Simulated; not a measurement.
## ZrH: band-structure calculation

The run: band-structure calculation of ZrH (P4₂/mmc, 4 atoms in the cell). Method and program: DFT, PBEsol, all-electron LAPW, scalar-relativistic, no spin polarisation.

The structure derives from an entry of the Crystallography Open Database. Its volume is 1.06 times that of the source entry. It belongs to a series of runs on one base structure; here: volume scaled by 1.06.

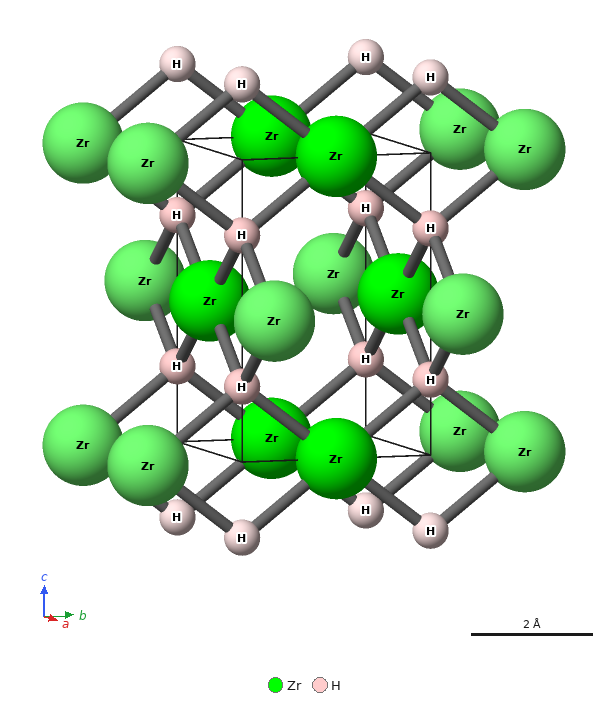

**Figure 1.** The structure as given in the input (ball-and-stick view of the cell of the calculation, seen slightly off an axis; neighbours outside the cell are drawn fainter). An atom can appear more than once, as a periodic image.

**Summary**

- outcome: converged
- space group (tolerance 0.01 Å): P4₂/mmc (131)
- electrons in bands: 62
- free energy: −195776.9363 eV
- Fermi energy: 13.313 eV
- pressure: −8.47 GPa
- electronic character: metal
- largest force (length of the vector): under 0.001 eV/Å
- hardware: 1 thread of Arm Neoverse V2, 112 GiB of memory available, shared host
- wall time: 34 s
- peak memory: 0.43 GiB

**Notes**

The cell is under a tension of 8.5 GPa at this level, so it is not at its volume of zero pressure.

**Input**
```yaml
crystal:
  lattice:
    - [3.3063919962, 0.0, 0.0]
    - [0.0, 3.3063919962, 0.0]
    - [0.0, 0.0, 5.0450442454]
  atoms:
    - { symbol: Zr, position: [0.0, 0.5, 0.0] }
    - { symbol: Zr, position: [0.5, 0.0, 0.5] }
    - { symbol: H, position: [0.0, 0.0, 0.75] }
    - { symbol: H, position: [0.0, 0.0, 0.25] }
kpoints:
  mp_grid: { grid: [9, 9, 6] }
  band_path:
    path:
      - [0.0, 0.0, 0.0]
      - [0.0, 0.5, 0.0]
      - [0.5, 0.5, 0.0]
      - [0.0, 0.0, 0.0]
      - [0.0, 0.0, 0.5]
      - [0.0, 0.5, 0.5]
      - [0.5, 0.5, 0.5]
      - [0.0, 0.0, 0.5]
      - [0.0, 0.5, 0.0]
    npoints: 5
scf:
  occupations: { method: fermi_dirac, width: 0.02 }
hamiltonian:
  xc: pbesol
  pseudopotentials: { kind: all_electron, lapw: { basis_error: 0.0005 } }
output:
  forces: true
  stress: true
  eigenvalues: true
```

Launched with:
```bash
dft run input.yaml --threads 1 --pin off --max-ram 4096MiB --backend cpu --events-out ev --progress --plain --runs-dir out
```

**What the program printed**
```
LAPW: plane waves up to 8.332 Å⁻¹, error target 5.0e-4 eV per atom; small_component_spin mean_spin; H in spheres of 0.744 Å, 1 of its electrons in bands, Dirac shells []; Zr in spheres of 1.336 Å, 30 of its electrons in bands, Dirac shells [] (how accurate: hamiltonian.pseudopotentials.lapw.basis_error, Limitations)
Engine: dft, aarch64-unknown-linux-gnu
Pseudopotentials: kind: all_electron
Pseudopotential: Zr, LAPW, valence charge 30, lapw/all_electron/scalar/gaussian/Zr, Koelling and Harmon's equation, gaussian nucleus
Pseudopotential: H, LAPW, valence charge 1, lapw/all_electron/scalar/gaussian/H, Koelling and Harmon's equation, gaussian nucleus
Functional definition: PBEsol
  exchange = pbesol_x
  correlation = pbesol_c
Crystal: 4 atoms, lattice volume = 55.154 Å³
Basis set: ecut = 264.52420686835023 eV, 529 PW (Γ), exchange–correlation at level 2
Bands: 38, of which v1, the nominal top of the filled ones, is band 31 counted from 1 (30 counted from 0)
Symmetry: 16 space group operations
Space group: P42/mmc (ITA 131), of the structure as read, at distance tolerance 3.8e-5 Å
k-points: 60 of 486
Non-local potential: Zr, projectors of the file, none
Non-local potential: H, projectors of the file, none
Initial density: superposition of atomic densities (chi_scale 0.1, normalization cell, long waves kept (reshape's long-wave potential 0.00 eV rms))
Initial wavefunctions: plane waves of lowest kinetic energy (no species holds an atomic orbital)
Functional: x = pbesol(κ = 0.804, μ = 0.12345679012345678), c = pbesol(β = 0.046)
iter 1 solved again at ethr=2.46e-3 eV; its pass at ethr=1.00e-1 eV (dr2=1.53e0 eV) is discarded
SCF iter   1: F=—  HF=-195777.850729 eV  |F-HF|=—  |Δ(HF+E_count)|=         —  Δρ=4.92e-2  dr2=1.53e0  ethr=2.46e-3  ⟨swp⟩=2.0  Hψ=14755  notcnv=0
preconditioner: auto → Kerker (q_TF=auto, 2.782 Å⁻¹)  [metal: Δε(μ)=0.009 eV  Ē_g=6.407 eV  σ=0.020 eV  W_gap=0.11  n_scr=20 (ndim 8)  ℏωp=15.8 eV  f_vac=0.000  D(μ)=2.61/eV (n_scr^D=20)]
SCF iter   2: F=—  HF=-195777.119620 eV  |F-HF|=—  |Δ(HF+E_count)|=   7.31e-1  Δρ=2.69e-2  dr2=4.98e-1  ethr=2.46e-3  ⟨swp⟩=3.0  Hψ=7097  notcnv=0
SCF iter   3: F=—  HF=-195776.943906 eV  |F-HF|=—  |Δ(HF+E_count)|=   1.76e-1  Δρ=1.04e-2  dr2=8.43e-2  ethr=8.03e-4  ⟨swp⟩=3.0  Hψ=6485  notcnv=0
iter 4 solved again at ethr=9.32e-6 eV; its pass at ethr=1.36e-4 eV (dr2=5.78e-3 eV) is discarded
SCF iter   4: F=—  HF=-195776.937319 eV  |F-HF|=—  |Δ(HF+E_count)|=         —  Δρ=2.69e-3  dr2=5.78e-3  ethr=9.32e-6  ⟨swp⟩=2.0  Hψ=11957  notcnv=0
the basis was enlarged: its passes take 762.5 KiB over the memory plan, 1 of 1 planned eigensolver slots
SCF iter   5: F=—  HF=-195776.936279 eV  |F-HF|=—  |Δ(HF+E_count)|=   1.04e-3  Δρ=8.24e-4  dr2=4.02e-4  ethr=9.32e-6  ⟨swp⟩=2.9  Hψ=6872  notcnv=0
SCF iter   6: F=—  HF=-195776.936283 eV  |F-HF|=—  |Δ(HF+E_count)|=   4.08e-6  Δρ=3.45e-4  dr2=7.16e-5  ethr=6.48e-7  ⟨swp⟩=2.0  Hψ=6797  notcnv=0
SCF iter   7: F=—  HF=-195776.936283 eV  |F-HF|=—  |Δ(HF+E_count)|=   5.81e-7  Δρ=5.76e-5  dr2=2.68e-6  ethr=1.15e-7  ⟨swp⟩=2.0  Hψ=6797  notcnv=0
SCF iter   8: F=—  HF=-195776.936283 eV  |F-HF|=—  |Δ(HF+E_count)|=   5.33e-7  Δρ=2.03e-5  dr2=2.70e-7  ethr=4.32e-9  ⟨swp⟩=3.0  Hψ=6937  notcnv=0
SCF iter   9: F=-195776.936283 eV  HF=-195776.936283 eV  |F-HF|=1.22e-9  |Δ(HF+E_count)|=   5.53e-8  Δρ=3.56e-6  dr2=5.39e-9  ethr=4.35e-10  ⟨swp⟩=2.1  Hψ=6803  notcnv=0
SCF 1 converged in 9 iterations: F = -195776.936283 eV  dr2 = 5.39e-9
NSCF: frozen V_eff on 41 k-points
SCF converged after 9 iterations
Free energy (F): -195776.936283 eV
Harris-Foulkes:  -195776.936283 eV  (|F-HF|=1.22e-9)
Internal energy: -195776.933207 eV  (E = F + TS)
E sigma→0 (E₀):  -195776.934745 eV
Entropy (-TS):   -0.003075 eV (-0.769 meV/atom)
Fermi energy:    13.312501 eV
--- Per-component energies (eV) ---
  E_band       = -8439.081706
  E_kinetic    = 202191.014693
  E_xc         = -6127.694624
  E_electrostatic = -391840.253276  (all electrons and nuclei)
  E_smearing   = -0.003075  (= −TS)
  E_closure    = 0.000000  (closes the sum)
  E_atoms      = -195752.652894  (free atoms, spherical and without spin; not in F)
  Σ components = -195776.936283   (vs F -195776.936283, Δ=0.00e0)
  Basis errors (estimates in eV, not in F): energy 2.3e-4 per atom: plane waves 2.1e-4 (1.3e-4 summed), levels above the bands 6.8e-120, relativity 9.3e-9, radial functions 2.2e-5, core shells 1.3e-11; eigenvalues (radial functions only) 8.3e-7; not estimated: angular momenta, meshes, grids; target (lapw.basis_error) 5.0e-4; muffin-tin radii H 0.744 Å, Zr 1.336 Å
--- Forces (eV/Å), atoms counted from 1 ---
  atom   1  Zr     0.00000000     0.00000000     0.00000000
  atom   2  Zr    -0.00000000     0.00000000     0.00000000
  atom   3  H      0.00000000     0.00000000    -0.00000000
  atom   4  H      0.00000000     0.00000000     0.00000000
  max |Σ_I F_I| component: 1.30e-18 eV/Å
--- Stress (GPa, compression-positive) ---
       -8.750484       0.000000       0.000000
        0.000000      -8.750484       0.000000
        0.000000       0.000000      -7.922453
  P = ⅓ Tr σ = -8.4745 GPa (-84.745 kbar)
--- Band table (eV; the first three rows and the last of 60) ---
  k-point 0: bands = ["-385.1887", "-385.1887", "-298.3391", "-298.3391", "-298.3084", "-298.3084", "-298.3030", "-298.3030", "-155.7640", "-155.7640", "-155.7527", "-155.7527", "-155.7470", "-155.7470", "-155.7373", "-155.7373", "-155.7216", "-155.7216", "-35.6532", "-35.5703", "-13.9606", "-13.5705", "-13.5705", "-13.3881", "-13.3690", "-13.3690", "5.0409", "9.8141", "10.4765", "10.5948", "13.3673", "13.9533", "13.9533", "15.4604", "16.4255", "17.5234", "17.7011", "17.7011"]
  k-point 1: bands = ["-385.1887", "-385.1887", "-298.3391", "-298.3391", "-298.3084", "-298.3084", "-298.3030", "-298.3030", "-155.7640", "-155.7640", "-155.7527", "-155.7527", "-155.7470", "-155.7470", "-155.7373", "-155.7373", "-155.7216", "-155.7216", "-35.6477", "-35.5759", "-13.9247", "-13.5619", "-13.5619", "-13.4292", "-13.3779", "-13.3779", "5.2456", "9.0011", "10.7382", "11.1048", "13.2770", "14.0948", "14.0948", "15.1270", "16.4899", "17.1733", "17.1733", "17.4387"]
  k-point 2: bands = ["-385.1887", "-385.1887", "-298.3391", "-298.3391", "-298.3084", "-298.3084", "-298.3030", "-298.3030", "-155.7640", "-155.7640", "-155.7527", "-155.7527", "-155.7470", "-155.7470", "-155.7373", "-155.7373", "-155.7216", "-155.7216", "-35.6326", "-35.5912", "-13.8250", "-13.5416", "-13.5416", "-13.5392", "-13.3989", "-13.3989", "5.8346", "7.8431", "11.1447", "11.7816", "13.0017", "14.3004", "14.5044", "14.5044", "16.2142", "16.2142", "16.6716", "17.2170"]
  k-point 59: bands = ["-385.1887", "-385.1887", "-298.3391", "-298.3391", "-298.3084", "-298.3084", "-298.3030", "-298.3030", "-155.7640", "-155.7640", "-155.7527", "-155.7527", "-155.7470", "-155.7470", "-155.7373", "-155.7373", "-155.7216", "-155.7216", "-35.5473", "-35.5473", "-13.9285", "-13.9285", "-13.7344", "-13.7344", "-13.5623", "-13.5623", "7.9822", "7.9822", "11.5849", "11.5849", "12.9370", "12.9370", "14.9432", "14.9432", "17.5006", "17.5006", "18.8791", "18.8791"]
```

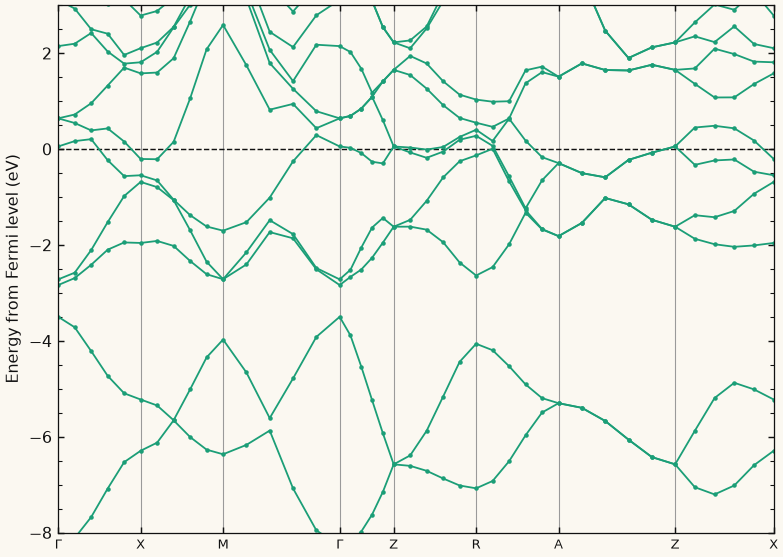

**Figure 2.** Band structure along Γ–X–M–Γ–Z–R–A–Z–X, with energies from the Fermi level. Bands cross the Fermi level: a metal at this level of theory.
